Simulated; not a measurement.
## What a change does: geometry relaxation on Zn18HO18

System: Zn18HO18 (defect cell, 37 atoms in the cell, total charge +1).
Method of run 1: DFT PBE, scalar-relativistic, plane waves, PAW, no spin polarisation.

The structure derives from a Materials Project entry. Text and figures count atoms from 1; the logs count them from 0 in places.

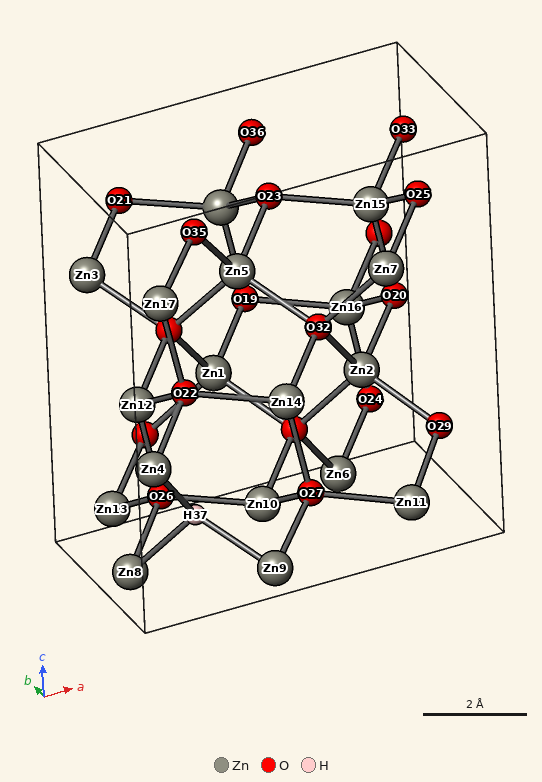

**Figure 1.** The structure as given in the input (ball-and-stick view of the cell of the calculation, seen slightly off an axis; atoms are numbered from 1 in the order of the input). An atom can appear more than once, as a periodic image.

The input, run 1:
```yaml
crystal:
  lattice:
    - [-4.9190862085, 2.8400357467, 5.2932332271]
    - [-1.0e-10, -5.6800714933, 5.2932332271]
    - [4.9190862085, 2.8400357466, 5.2932332271]
  atoms:
    - { symbol: Zn, position: [0.3891879263, 0.7195277279, 0.3894591033] }
    - { symbol: Zn, position: [0.7195646297, 0.3891376292, 0.3894729134] }
    - { symbol: Zn, position: [0.0531969942, 0.7197580274, 0.7201216423] }
    - { symbol: Zn, position: [0.0559560872, 0.0550770584, 0.3843183521] }
    - { symbol: Zn, position: [0.3891894332, 0.389122157, 0.7198606409] }
    - { symbol: Zn, position: [0.7198376443, 0.7197313199, 0.0534459882] }
    - { symbol: Zn, position: [0.7198487244, 0.0531035521, 0.7200997527] }
    - { symbol: Zn, position: [0.0555244714, 0.3772456875, 0.0534283502] }
    - { symbol: Zn, position: [0.3797457749, 0.0592048683, 0.0539019713] }
    - { symbol: Zn, position: [0.4433143429, 0.4432397457, 0.1108335581] }
    - { symbol: Zn, position: [0.7747329192, 0.1070873997, 0.1074655131] }
    - { symbol: Zn, position: [0.1105778769, 0.4432538754, 0.4436110594] }
    - { symbol: Zn, position: [0.1071823896, 0.7746737842, 0.1074728538] }
    - { symbol: Zn, position: [0.4433314933, 0.1105066977, 0.4436018583] }
    - { symbol: Zn, position: [0.7773781783, 0.4424464404, 0.7776411865] }
    - { symbol: Zn, position: [0.7773745604, 0.7772872473, 0.4428025295] }
    - { symbol: Zn, position: [0.1071962532, 0.1071109499, 0.7750795905] }
    - { symbol: Zn, position: [0.4425479594, 0.7772915975, 0.7776327291] }
    - { symbol: O, position: [0.514616627, 0.8477125629, 0.5148750239] }
    - { symbol: O, position: [0.8477856874, 0.5145347094, 0.514886102] }
    - { symbol: O, position: [0.1796410408, 0.8458288656, 0.846196667] }
    - { symbol: O, position: [0.1805263765, 0.1804548837, 0.5157900383] }
    - { symbol: O, position: [0.5146224331, 0.5145357257, 0.8480481588] }
    - { symbol: O, position: [0.8459027704, 0.8458158473, 0.1798927514] }
    - { symbol: O, position: [0.845910819, 0.1795367905, 0.8461919141] }
    - { symbol: O, position: [0.1805136108, 0.5153869466, 0.1808081919] }
    - { symbol: O, position: [0.5154407949, 0.1804385005, 0.1807969753] }
    - { symbol: O, position: [0.5694535921, 0.5693948621, 0.2366481394] }
    - { symbol: O, position: [0.8906678002, 0.2358024496, 0.2414882148] }
    - { symbol: O, position: [0.2363908285, 0.5694063465, 0.5697464852] }
    - { symbol: O, position: [0.235111499, 0.8961068471, 0.2330988259] }
    - { symbol: O, position: [0.5694742328, 0.2363082306, 0.5697528432] }
    - { symbol: O, position: [0.9050310386, 0.5665745719, 0.9052817616] }
    - { symbol: O, position: [0.9050278505, 0.904925119, 0.5669355391] }
    - { symbol: O, position: [0.2383414334, 0.2323285343, 0.8925771481] }
    - { symbol: O, position: [0.5666969427, 0.9049188642, 0.90526444] }
    - { symbol: H, position: [0.1994678993, 0.1978349564, 0.2016015018] }
  host:
    lattice:
      - [3.2793908057, 0.0, 0.0]
      - [-1.6396954028, 2.8400357467, 0.0]
      - [0.0, 0.0, 5.2932332271]
    atoms:
      - { symbol: Zn, position: [0.6666666667, 0.3333333333, 0.5006044108] }
      - { symbol: Zn, position: [0.3333333333, 0.6666666667, 0.0006044108] }
      - { symbol: O, position: [0.6666666667, 0.3333333333, 0.8797055892] }
      - { symbol: O, position: [0.3333333333, 0.6666666667, 0.3797055892] }
total_charge: 1
basis:
  ecutwfc: 420
  xc_grid: 2
kpoints:
  mp_grid: { grid: [2, 2, 2], shift: [0.5, 0.5, 0.5] }
hamiltonian:
  xc: pbe
scf:
  occupations: { method: gaussian, width: 0.01 }
output:
  forces: true
  stress: false
  eigenvalues: true
  charged_corrections:
    defect_position: [0.15277778, 0.15277778, 0.15277778]
    epsilon: [[10.5525, 0.0, 0.0], [0.0, 10.5525, 0.0], [0.0, 0.0, 11.5867]]
relax:
  adjacent_minimum: "off"
  f_tol: 0.025
  max_steps: 45
```

Launched with:
```bash
dft run input.yaml --threads 4 --pin off --max-ram 10240MiB --backend cpu --events-out ev --progress --plain --runs-dir out
```

Hardware: 4 threads of AMD EPYC (Zen 3), 32 GiB of memory available, shared host.

Output, shortened to warnings, some set-up lines, iterations and results (run 1):
```
Basis set: ecut = 420 eV, 8645 PW (Γ), exchange–correlation on 108×108×108 points (8 copies of the dense FFT grid, shifted against one another)
Symmetry: 1 space group operations
k-points: 4 of 8 (time reversal used)
Initial density: superposition of atomic densities (neutral atoms scaled as one to the charged cell's electrons: chi_scale 0, normalization atom), corrected by the library's trained network
[...]
SCF iter   1: F=—  HF=-69984.631481 eV  |F-HF|=—  |Δ(HF+E_count)|=         —  Δρ=2.23e-2  dr2=3.25e0  ethr=1.77e-3  ⟨swp⟩=5.8  Hψ=2795  notcnv=0  defer=11
SCF iter   2: F=—  HF=-69983.917269 eV  |F-HF|=—  |Δ(HF+E_count)|=   7.14e-1  Δρ=7.30e-3  dr2=5.32e-1  ethr=1.00e-3  ⟨swp⟩=2.2  Hψ=1517  notcnv=0  defer=121
SCF iter   3: F=—  HF=-69983.777580 eV  |F-HF|=—  |Δ(HF+E_count)|=   1.40e-1  Δρ=3.89e-3  dr2=1.23e-1  ethr=1.64e-4  ⟨swp⟩=3.0  Hψ=1465  notcnv=0  defer=121
SCF iter   4: F=—  HF=-69983.748174 eV  |F-HF|=—  |Δ(HF+E_count)|=   2.94e-2  Δρ=2.23e-3  dr2=2.15e-2  ethr=3.81e-5  ⟨swp⟩=2.0  Hψ=1336  notcnv=0  defer=121
SCF iter   5: F=—  HF=-69983.747834 eV  |F-HF|=—  |Δ(HF+E_count)|=   3.40e-4  Δρ=1.43e-3  dr2=8.49e-3  ethr=6.62e-6  ⟨swp⟩=2.0  Hψ=1477  notcnv=0  defer=121
[... 136 lines ...]
SCF iter   6: F=—  HF=-69986.594795 eV  |F-HF|=—  |Δ(HF+E_count)|=   2.60e-6  Δρ=1.98e-5  dr2=2.68e-6  ethr=4.09e-9  ⟨swp⟩=2.0  Hψ=1319  notcnv=0  defer=125
SCF iter   7: F=—  HF=-69986.594796 eV  |F-HF|=—  |Δ(HF+E_count)|=   2.38e-7  Δρ=9.64e-6  dr2=4.87e-7  ethr=8.27e-10  ⟨swp⟩=2.0  Hψ=1319  notcnv=0  defer=125
SCF iter   8: F=-69986.594796 eV  HF=-69986.594796 eV  |F-HF|=2.54e-8  |Δ(HF+E_count)|=   3.66e-8  Δρ=4.70e-6  dr2=8.39e-8  ethr=3.09e-11  ⟨swp⟩=11.8  Hψ=3919  notcnv=0
SCF 16 converged in 8 iterations: F = -69986.594796 eV  dr2 = 8.39e-8
relax step  16: F+E_penalty+E_count = -69986.59479565 eV  Δ(F+E_penalty+E_count) = -3.508e-3 eV  max|allowed force component| = 6.866e-3 eV/Å  Δτ_max = 0.0616 Å  (8 SCF …
SCF converged after 8 iterations
Free energy (F): -69986.594796 eV
Harris-Foulkes:  -69986.594796 eV  (|F-HF|=2.54e-8)
Internal energy: -69986.594796 eV  (E = F + TS)
E sigma→0 (E₀):  -69986.594796 eV
Fermi energy:    7.622628 eV
--- Per-component energies (eV) ---
  E_band       = 457.729460
  E_kinetic    = 5498.345839
  E_local      = -36630.369666  (includes V_loc(G=0)·N_el)
  E_nonlocal   = 12013.118539
  E_hartree    = 15047.039397
  E_xc         = -3775.823412
  E_vxc        = -2603.387392  (∫ρ·V_xc dr)
  E_paw        = -35822.891093  (= ΣΔE_a)
  E_vpaw       = -7914.099963  (= ΣTr[D̂ρ^β])
  E_aug_tail   = 0.036274  (compensation charges beyond the density's cutoff)
  E_ewald      = -26316.050674
  E_smearing   = -0.000000  (= −TS)
  E_closure    = 0.000000  (closes the sum)
  E_deformation_potential = 13.646656  (in the stress; not in F)
  Σ components = -69986.594796   (vs F -69986.594796, Δ=0.00e0)
--- Forces (eV/Å), atoms counted from 1 ---
  atom   1  Zn     0.00017108    -0.00109524    -0.00274531
  atom   2  Zn     0.00153530     0.00069406    -0.00058441
  atom   3  Zn    -0.00025795     0.00030211     0.00151799
  atom   4  Zn    -0.00006586    -0.00142370     0.00038968
  atom   5  Zn     0.00295324     0.00055473     0.00088823
  atom   6  Zn     0.00032243     0.00028716     0.00230725
  atom   7  Zn    -0.00011982     0.00088094    -0.00102661
  atom   8  Zn     0.00051152    -0.00373109     0.00089151
  atom   9  Zn    -0.00686396     0.00088063     0.00302334
  atom  10  Zn     0.00045355    -0.00030654    -0.00011322
  atom  11  Zn     0.00178556    -0.00029792    -0.00029625
  atom  12  Zn     0.00044915     0.00112288    -0.00019090
  atom  13  Zn    -0.00025369     0.00288867    -0.00601527
  atom  14  Zn     0.00057372    -0.00074272     0.00023091
  atom  15  Zn     0.00126309     0.00152484    -0.00015980
  atom  16  Zn    -0.00040143     0.00019633     0.00253098
  atom  17  Zn    -0.00000290    -0.00011688    -0.00207317
  atom  18  Zn     0.00269350    -0.00053324     0.00264459
  atom  19  O      0.00011449    -0.00051903    -0.00025734
  atom  20  O      0.00047179    -0.00067064     0.00113986
  atom  21  O     -0.00029159    -0.00067774    -0.00079141
  atom  22  O     -0.00080287     0.00031107     0.00027891
  atom  23  O      0.00074874     0.00169259    -0.00075494
  atom  24  O      0.00053506     0.00068758     0.00023119
  atom  25  O     -0.00000519    -0.00065915     0.00095069
  atom  26  O     -0.00042749    -0.00001187    -0.00120473
  atom  27  O      0.00046421    -0.00068147     0.00091115
  atom  28  O      0.00001317     0.00058767     0.00009158
  atom  29  O      0.00039084    -0.00103409    -0.00114283
[...]
```

Run 2 used a changed input.

The two runs side by side:

| quantity | run 1 | run 2 |
| --- | --- | --- |
| outcome | converged | converged |
| free energy per atom (eV) | −1891.5296 | −1891.0530 |
| gap on the mesh (eV) | 1.95 | 1.14 |
| largest force (eV/Å) | 0.008 | 0.021 |
| SCF iterations | 114 | 31 |
| irreducible k-points | 4 | 4 |
| wall time (shared host) | 5.3 min | 93 s |

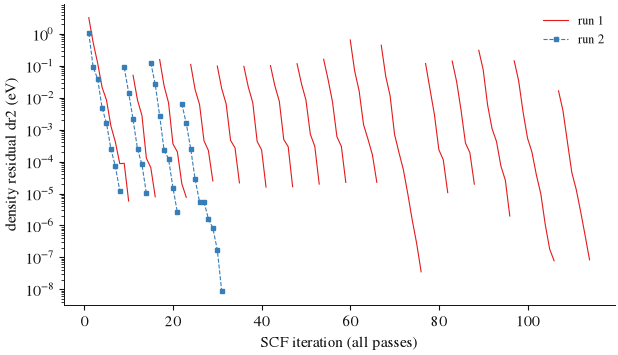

**Figure 2.** Convergence of the two runs: density residual dr2 against the SCF iteration. A break in a curve parts two SCF passes. Run 1 takes 114 iterations in all, and run 2 takes 31.

What was changed in the input?

The change (lines with − go, lines with + come):
```diff
-total_charge: 1
+total_charge: -1
```

The total energies belong to different systems, so their difference says nothing on which is more stable or more accurate. The gap on the mesh goes from 1.95 to 1.14 eV. A charged cell is computed with a uniform neutralising background, so its energy and pressure depend on the cell and aren't those of a real crystal. The SCF takes 31 iterations over all geometry steps against 114. On the same kind of shared host run 2 took about 0.29 times as long.

Output, shortened to warnings, some set-up lines, iterations and results (run 2):
```
Basis set: ecut = 420 eV, 8645 PW (Γ), exchange–correlation on 108×108×108 points (8 copies of the dense FFT grid, shifted against one another)
Symmetry: 1 space group operations
k-points: 4 of 8 (time reversal used)
Initial density: superposition of atomic densities (neutral atoms scaled as one to the charged cell's electrons: chi_scale 0, normalization atom), corrected by the library's trained network
[...]
SCF iter   1: F=—  HF=-69969.033747 eV  |F-HF|=—  |Δ(HF+E_count)|=         —  Δρ=1.72e-2  dr2=1.07e0  ethr=1.77e-3  ⟨swp⟩=5.8  Hψ=2804  notcnv=0  defer=14
SCF iter   2: F=—  HF=-69968.750930 eV  |F-HF|=—  |Δ(HF+E_count)|=   2.83e-1  Δρ=3.42e-3  dr2=9.13e-2  ethr=3.27e-4  ⟨swp⟩=2.5  Hψ=1467  notcnv=0  defer=125
SCF iter   3: F=—  HF=-69968.708860 eV  |F-HF|=—  |Δ(HF+E_count)|=   4.21e-2  Δρ=2.77e-3  dr2=3.90e-2  ethr=2.80e-5  ⟨swp⟩=2.0  Hψ=1278  notcnv=0  defer=125
SCF iter   4: F=—  HF=-69968.702231 eV  |F-HF|=—  |Δ(HF+E_count)|=   6.63e-3  Δρ=1.04e-3  dr2=4.90e-3  ethr=1.20e-5  ⟨swp⟩=2.0  Hψ=1278  notcnv=0  defer=125
SCF iter   5: F=—  HF=-69968.706120 eV  |F-HF|=—  |Δ(HF+E_count)|=   3.89e-3  Δρ=7.31e-4  dr2=1.60e-3  ethr=1.50e-6  ⟨swp⟩=2.0  Hψ=1464  notcnv=0  defer=125
[... 31 lines ...]
SCF iter   3: F=—  HF=-69968.961574 eV  |F-HF|=—  |Δ(HF+E_count)|=   2.00e-7  Δρ=9.05e-6  dr2=8.25e-7  ethr=4.92e-10  ⟨swp⟩=2.0  Hψ=1235  notcnv=0
SCF iter   4: F=—  HF=-69968.961574 eV  |F-HF|=—  |Δ(HF+E_count)|=   1.01e-7  Δρ=6.66e-6  dr2=1.75e-7  ethr=2.53e-10  ⟨swp⟩=2.0  Hψ=1260  notcnv=0
SCF iter   5: F=-69968.961574 eV  HF=-69968.961574 eV  |F-HF|=2.90e-9  |Δ(HF+E_count)|=   2.96e-8  Δρ=1.49e-6  dr2=8.64e-9  ethr=3.07e-11  ⟨swp⟩=5.0  Hψ=3055  notcnv=0
SCF 5 converged in 5 iterations: F = -69968.961574 eV  dr2 = 8.64e-9
relax step   5: F+E_penalty+E_count = -69968.96157391 eV  Δ(F+E_penalty+E_count) = -5.120e-6 eV  max|allowed force component| = 1.713e-2 eV/Å  Δτ_max = 0.0000 Å  (5 SCF …
SCF converged after 5 iterations
Free energy (F): -69968.961574 eV
Harris-Foulkes:  -69968.961574 eV  (|F-HF|=2.90e-9)
Internal energy: -69968.961574 eV  (E = F + TS)
E sigma→0 (E₀):  -69968.961574 eV
Fermi energy:    8.387003 eV
--- Per-component energies (eV) ---
  E_band       = 477.262663
  E_kinetic    = 5521.793028
  E_local      = -36457.805928  (includes V_loc(G=0)·N_el)
  E_nonlocal   = 12020.563568
  E_hartree    = 14968.897406
  E_xc         = -3794.546608
  E_vxc        = -2627.886898  (∫ρ·V_xc dr)
  E_paw        = -35825.576233  (= ΣΔE_a)
  E_vpaw       = -7917.233947  (= ΣTr[D̂ρ^β])
  E_aug_tail   = 0.036110  (compensation charges beyond the density's cutoff)
  E_ewald      = -26402.322918
  E_smearing   = -0.000000  (= −TS)
  E_closure    = -0.000000  (closes the sum)
  E_deformation_potential = -13.646656  (in the stress; not in F)
  Σ components = -69968.961574   (vs F -69968.961574, Δ=0.00e0)
--- Forces (eV/Å), atoms counted from 1 ---
  atom   1  Zn     0.00015886    -0.00501601    -0.00144145
  atom   2  Zn    -0.00068383    -0.00086400     0.00046623
  atom   3  Zn    -0.00149024    -0.00123641    -0.00596072
  atom   4  Zn     0.00151934     0.00795017    -0.00437696
  atom   5  Zn     0.00157422    -0.00027053     0.00019588
  atom   6  Zn     0.00142776     0.00150422    -0.00396070
  atom   7  Zn    -0.00212356    -0.00110985    -0.00348491
  atom   8  Zn    -0.00038537    -0.00711981    -0.00516344
  atom   9  Zn    -0.00367573     0.00938880    -0.00224771
  atom  10  Zn    -0.00672490    -0.00352988     0.00430756
  atom  11  Zn     0.00309355     0.00022256    -0.00184249
  atom  12  Zn     0.00747192    -0.00471623     0.00412780
  atom  13  Zn     0.00092368     0.00118351     0.00152266
  atom  14  Zn    -0.00001991     0.00771007     0.00182579
  atom  15  Zn    -0.00057592     0.00022179     0.00807124
  atom  16  Zn    -0.00331427    -0.00238387     0.00616362
  atom  17  Zn    -0.00287894    -0.00031888    -0.00366532
  atom  18  Zn     0.00283778    -0.00334006     0.00381831
  atom  19  O      0.00171013    -0.00055306     0.00278368
  atom  20  O     -0.00267841     0.00201201    -0.00077802
  atom  21  O     -0.00115438    -0.00237819    -0.00010834
  atom  22  O      0.01524364     0.01252551     0.00625902
  atom  23  O      0.00410402     0.00176540    -0.00086014
  atom  24  O     -0.00167131    -0.00307957    -0.00083232
  atom  25  O     -0.00044569     0.00286122     0.00081898
  atom  26  O     -0.00144625    -0.01050348    -0.00403146
  atom  27  O     -0.01713452     0.01154928     0.00454160
  atom  28  O     -0.00222205    -0.00077273    -0.00021590
  atom  29  O      0.00697688    -0.00761994    -0.00642316
[...]
```

For both runs: The cell is charged and computed with a neutralising background, so its energy and pressure depend on the cell and aren't those of a real crystal.
